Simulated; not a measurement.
MgCd15Te16 (cell with a defect)

Input

```
crystal:
  lattice:
    - [6.620040484, 6.620040484, -6.620040484]
    - [-6.620040484, -6.620040484, -6.620040484]
    - [-6.620040484, 6.620040484, 6.620040484]
  atoms:
    - { symbol: Mg, position: [0.25, 0.75, 0.0] }
    - { symbol: Cd, position: [0.5, 0.5, 0.0] }
    - { symbol: Cd, position: [0.75, 0.25, 0.0] }
    - { symbol: Cd, position: [0.75, 0.75, 0.5] }
    - { symbol: Cd, position: [0.0, 0.75, 0.25] }
    - { symbol: Cd, position: [0.25, 0.5, 0.25] }
    - { symbol: Cd, position: [0.5, 0.25, 0.25] }
    - { symbol: Cd, position: [0.75, 0.0, 0.25] }
    - { symbol: Cd, position: [0.0, 0.0, 0.0] }
    - { symbol: Cd, position: [0.5, 0.75, 0.75] }
    - { symbol: Cd, position: [0.75, 0.5, 0.75] }
    - { symbol: Cd, position: [0.0, 0.5, 0.5] }
    - { symbol: Cd, position: [0.25, 0.25, 0.5] }
    - { symbol: Cd, position: [0.5, 0.0, 0.5] }
    - { symbol: Cd, position: [0.0, 0.25, 0.75] }
    - { symbol: Cd, position: [0.25, 0.0, 0.75] }
    - { symbol: Te, position: [0.25, 0.5, 0.0] }
    - { symbol: Te, position: [0.5, 0.25, 0.0] }
    - { symbol: Te, position: [0.75, 0.0, 0.0] }
    - { symbol: Te, position: [0.75, 0.5, 0.5] }
    - { symbol: Te, position: [0.0, 0.5, 0.25] }
    - { symbol: Te, position: [0.25, 0.25, 0.25] }
    - { symbol: Te, position: [0.5, 0.0, 0.25] }
    - { symbol: Te, position: [0.75, 0.75, 0.25] }
    - { symbol: Te, position: [0.0, 0.75, 0.0] }
    - { symbol: Te, position: [0.5, 0.5, 0.75] }
    - { symbol: Te, position: [0.75, 0.25, 0.75] }
    - { symbol: Te, position: [0.0, 0.25, 0.5] }
    - { symbol: Te, position: [0.25, 0.0, 0.5] }
    - { symbol: Te, position: [0.5, 0.75, 0.5] }
    - { symbol: Te, position: [0.0, 0.0, 0.75] }
    - { symbol: Te, position: [0.25, 0.75, 0.75] }
  host:
    lattice:
      - [0.0, 3.310020242, 3.310020242]
      - [3.310020242, 0.0, 3.310020242]
      - [3.310020242, 3.310020242, 0.0]
    atoms:
      - { symbol: Cd, position: [0.0, 0.0, 0.0] }
      - { symbol: Te, position: [0.25, 0.25, 0.25] }
basis:
  ecutwfc: 420
  xc_grid: 2
kpoints:
  mp_grid: { grid: [2, 2, 2], shift: [0.5, 0.5, 0.5] }
hamiltonian:
  xc: pbe
scf:
  occupations: { method: gaussian, width: 0.02 }
output:
  forces: true
  stress: false
  eigenvalues: true
  charged_corrections: { defect_position: [0.25, 0.75, 0.0] }
  write_density: true
  write_potential: true
  elf: true
  volumetric_format: npy
relax:
  adjacent_minimum: "off"
  f_tol: 0.03
  max_steps: 40
```

Command:

```sh
dft run input.yaml --threads 8 --pin off --max-ram 16384MiB --backend cpu --events-out ev --progress --plain --runs-dir out
```

The fields are those of the relaxed geometry.

These are results of an electronic-structure code, DFT PBE, scalar-relativistic, plane waves, PAW, not measurements.

The density is the valence pseudo-density of a PAW calculation; it isn't the true density close to the nuclei.

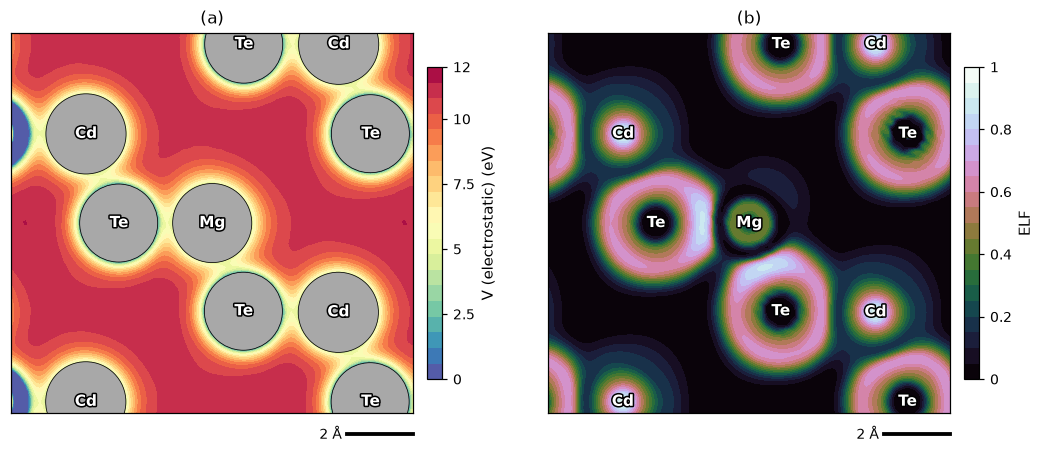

Figure 1. (a) electrostatic potential energy of an electron; (b) electron localisation function on the (100) plane of the calculation cell. Grey discs cover the atomic cores in the potential map.

What do the fields say about this system?

Answer. Atoms in the plane: Mg, Cd and Te. Mg–Te (2.83 Å): the ELF peaks at about 0.85 in the valence shell of Te, 1.4 Å from its nucleus, and is about 0.85 at the midpoint. Cd–Te (2.87 Å): the ELF is about 0.50 at the midpoint and 0.15 at its lowest between the atoms. The features right at Cd lie inside the PAW spheres, where the map follows smoothed inner orbitals and isn't to be read closely. Outside the cores the potential energy rises away from the atoms and is highest about 2.8 Å from the nearest atoms; its zero is arbitrary.

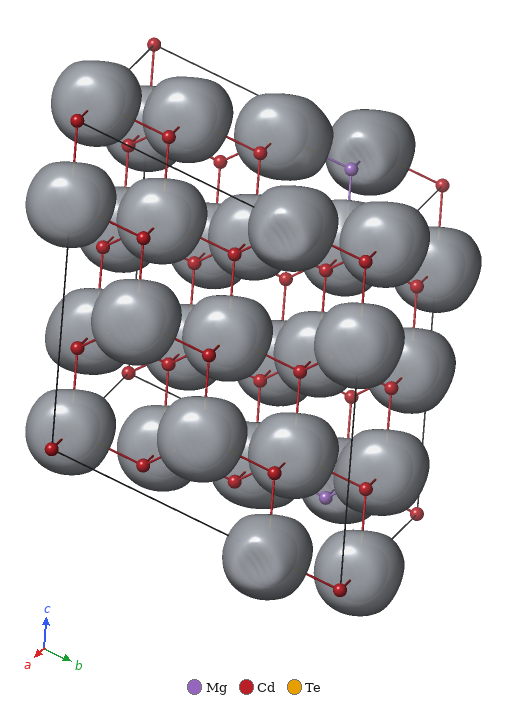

Figure 2. Isosurface of the electron localisation function at 0.55 (grey), seen slightly off an axis. Only the valence region is drawn (cores and ρ < 0.01 e/Å³ removed). Sticks mark near contacts.

Where are the electrons localised?

Answer. The ELF exceeds this value in 16 regions wrapped around Te (the valence shell of each), counted in one cell of 32 atoms. Any copies at cell faces, edges or corners count once.

Does the calculation give a band gap?

Answer. It is gapped, with a Kohn–Sham gap of 2.2 eV at the computed k-points, an upper bound to the gap of this method.

Cost: the PBE relaxation behind this (32 atoms in its input) needed 56 s on 8 threads of Arm Neoverse V2, with a peak memory of 3.8 GiB. The machine was shared, and the program was a development build.
